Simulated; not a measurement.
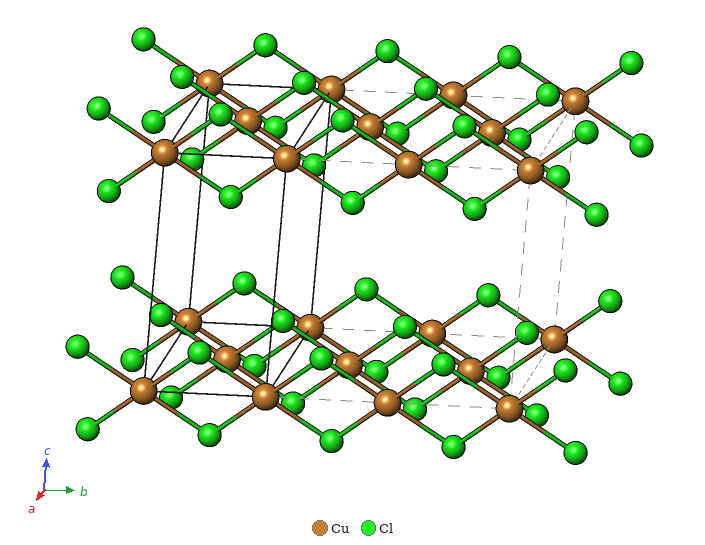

Ball-and-stick drawing of the structure, looking slightly off an axis. Shown are 1×3×1 repeats of the conventional unit cell, one of them outlined in solid lines. Some atoms of the next cells are drawn as well.

What is this?

Chemical formula CuCl₂. The atoms follow space group C2/m (No. 12); the Bravais lattice is base-centred monoclinic. With Z = 2, the cell contains 2 Cu, 4 Cl. Each Cu atom is coordinated by four Cl in a square planar arrangement. The neighbours of Cl are two Cu in a bent arrangement. The bonds build CuCl2 chains along [010].

Provenance: a structure as deposited in the Crystallography Open Database. Earlier steps of the study may have refined or changed the cell and positions. It was run through an electronic-structure code as a DFT input.
